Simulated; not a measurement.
In₂Pt: several calculations on one system

Part 1: Relaxation

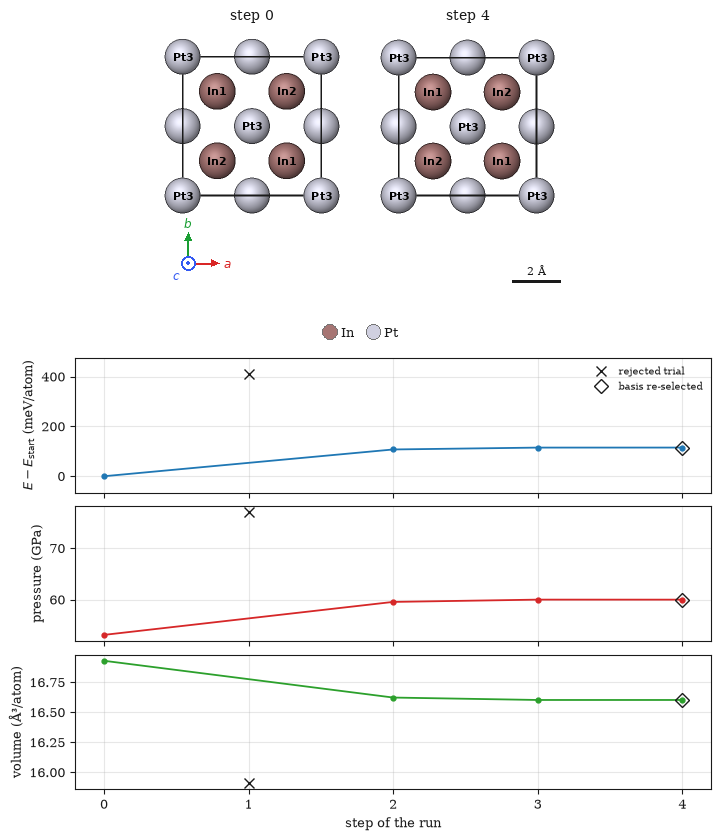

First and last geometry of a relaxation of crystalline In2Pt (set up in Fm-3m), with the history of the run. Style: spheres-only. Shown: the conventional cell (4 times the calculation's cell), along the c axis. Lengths and directions refer to the drawn axes.

Case: relaxed at 60 GPa.

Method: DFT r2SCAN, scalar-relativistic, plane waves, PAW. Set-up: plane-wave cutoff 500 eV; k-point mesh 12 × 12 × 12; occupations gaussian; smearing width 0.1 eV; target pressure 60 GPa; no spin polarisation; cell and atoms relaxed; force threshold 0.008 eV/Å; at most 50 steps.

Q: Read the history and describe the run.

A: It converged. No atom moves by more than 0.005 Å relative to the cell. Cell: a = b = c 5.879 → 5.841 Å (−0.6 %). Volume −1.9 %. Among the contacts that change: In1–Pt3 2.546 → 2.529 Å. The space group stays Fm-3m (No. 225). Over 2 accepted moves (4 points after the start) the energy rises by 115 meV per atom. With the target pressure of 60 GPa, the enthalpy E + pV changes by −7.1 meV per atom. All forces vanish by symmetry, so only the cell relaxes. Pressure: 53.15 GPa at the start and 60.01 GPa at the end. The line search rejected the trial step at point 1 of the run, counted from 0. At 1 point the geometry stayed and the basis and grid were re-selected for the new cell (energy shift of 0.1 meV per atom at most each time).

Part 2: Relaxation

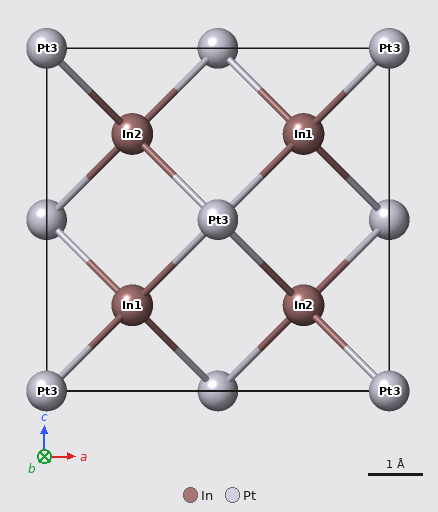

This is the input geometry for a relaxation of solid In2Pt (set up in Fm-3m). Style: ball-and-stick. Shown: the conventional cell (4 times the calculation's cell), along the b axis. Lengths and directions refer to the drawn axes.

These are results of an electronic-structure code, DFT r2SCAN, scalar-relativistic, plane waves, PAW, not measurements.

Input file:
```yaml
crystal:
  lattice:
    - [0.0, 3.182, 3.182]
    - [3.182, 0.0, 3.182]
    - [3.182, 3.182, 0.0]
  atoms:
    - { symbol: In, position: [0.25, 0.25, 0.25] }
    - { symbol: In, position: [0.75, 0.75, 0.75] }
    - { symbol: Pt, position: [0.0, 0.0, 0.0] }
basis:
  ecutwfc: 500
kpoints:
  mp_grid: { grid: [12, 12, 12] }
hamiltonian:
  xc: r2scan
scf:
  occupations: { method: gaussian, width: 0.1 }
output:
  forces: true
  stress: true
  eigenvalues: true
relax:
  adjacent_minimum: "off"
  f_tol: 0.005
  max_steps: 80
  cell: { stress_tol: 0.05 }
```

Command:
```bash
dft run input.yaml --threads 1 --pin off --max-ram 1331MiB --backend cpu --events-out ev --progress --plain --runs-dir out
```

Where does the relaxation end?

Answer. No atom moves by more than 0.005 Å relative to the cell. The volume changes by +1.9 %, with a = b = c 6.364 → 6.404 Å (+0.6 %). Near-neighbour distances that change, for instance: In1–Pt3 2.756 → 2.773 Å. The space group stays Fm-3m (No. 225). Over 2 accepted moves (4 points after the start) the energy falls by 2.7 meV per atom. All forces vanish by symmetry, so only the cell relaxes. The pressure goes from 2.14 to 0.00 GPa. The line search rejected the trial step at point 1 of the run, counted from 0. At 1 point the geometry stayed and the basis and grid were re-selected for the new cell (energy shift of 0.1 meV per atom at most each time).

History of the run:

```
step  E − E(0), meV/atom  pressure, GPa  volume, Å³/atom                      note
   0                0.00           2.14           21.479                          
   1                4.09          -3.03           22.564                  rejected
   2               -2.60          -0.13           21.916                          
   3               -2.61           0.00           21.890                          
   4               -2.70           0.00           21.890  same geometry, new basis
```

Part 3: A change

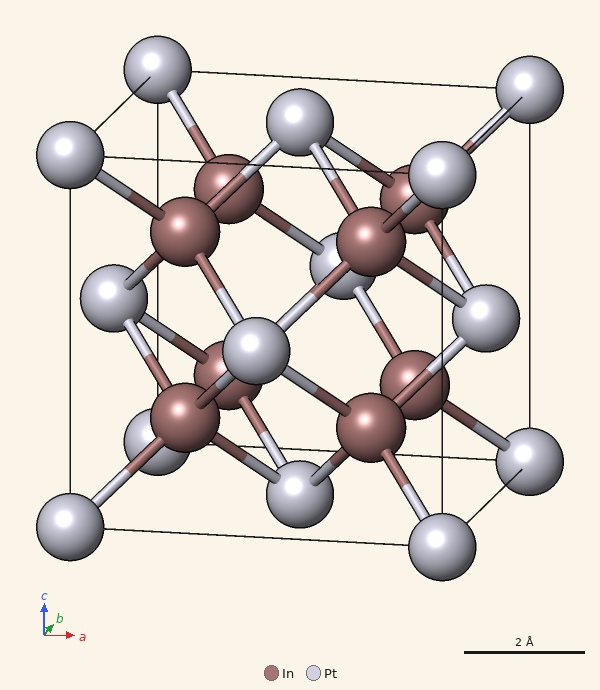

Reference structure: solid In$_{2}$Pt (set up in Fm-3m). A ball-and-stick model of the conventional cell (4 times the calculation's cell), seen slightly off an axis. Lengths and directions refer to the drawn axes.

All numbers below come from DFT r2SCAN, scalar-relativistic, plane waves, PAW. (plane-wave cutoff 500 eV; k-point mesh 12 × 12 × 12; occupations gaussian; smearing width 0.1 eV; no spin polarisation)

Change: The crystal is put under a hydrostatic pressure of 30 GPa. Cell and atoms are relaxed at that pressure.

Q: What is the effect?

A: Cell: a = b = c 6.404 → 6.037 Å (−5.7 %). Volume −16.2 %. The atoms keep their places relative to the cell (all moves are under 0.005 Å). Among the bonded contacts that change: In–Pt 2.773 → 2.614 Å. The space group stays Fm-3m (No. 225). Energy change: +278 meV per atom. Pressure: 0.0 GPa before, 30.0 GPa after.

The changed structure in the same view:

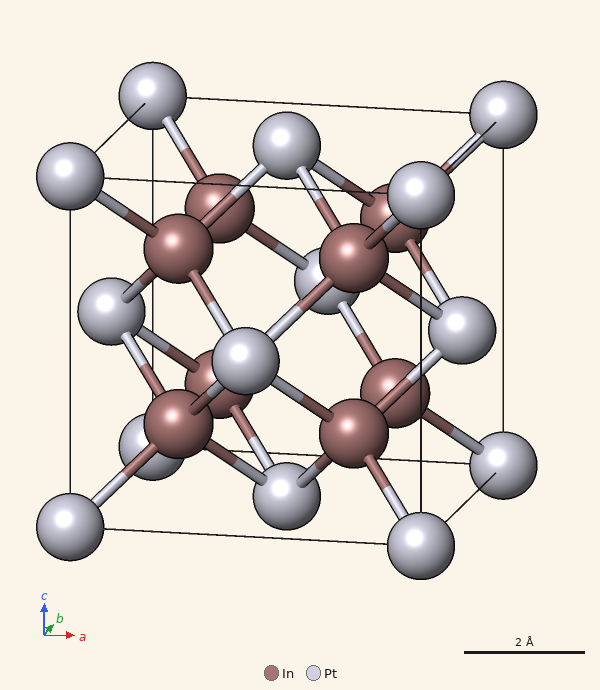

Part 4: Series

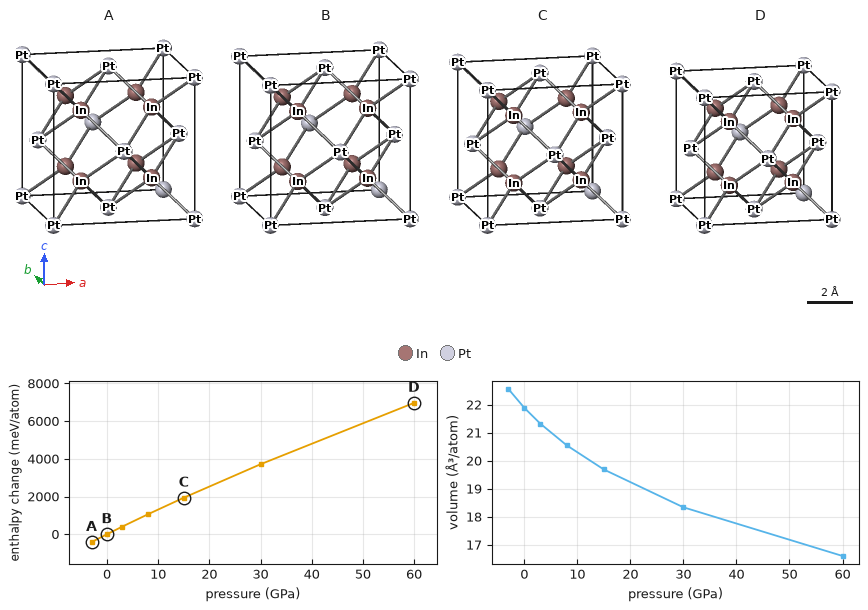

Members of a series of calculations on solid In2Pt (set up in Fm-3m), marked on the first curve. Style: ball-and-stick. Shown: the conventional cell (4 times the calculation's cell), slightly off an axis. Lengths and directions refer to the drawn axes.

Theory: DFT r2SCAN, scalar-relativistic, plane waves, PAW. Set-up: plane-wave cutoff 500 eV; k-point mesh 12 × 12 × 12; occupations gaussian; smearing width 0.1 eV; no spin polarisation.

Q: How does the crystal respond to pressure?

A: The structure is relaxed at several pressures. A (pressure −3.0 GPa): enthalpy change −416 meV/atom, volume 22.56 Å³ per atom. B (pressure 0.0 GPa): enthalpy change 0.0 meV/atom, volume 21.89 Å³ per atom. C (pressure 15.0 GPa): enthalpy change 1936 meV/atom, volume 19.69 Å³ per atom. D (pressure 60.0 GPa): enthalpy change 6969 meV/atom, volume 16.60 Å³ per atom. The rest compares A with D. The drawn cell changes as follows: a = b = c 6.469 → 5.841 Å (−9.7 %); the volume changes by −26.4 %. Near-neighbour distances before and after: In–Pt 2.801 → 2.529 Å.

Cost: 7 of the runs behind this (inputs of 3 atoms) needed 69 to 90 s of wall time each (median 76 s), on one thread of Arm Neoverse V1 (where recorded). Among them: r2SCAN cell relaxation, 90 s. Some hosts were shared, and the program was a development build.
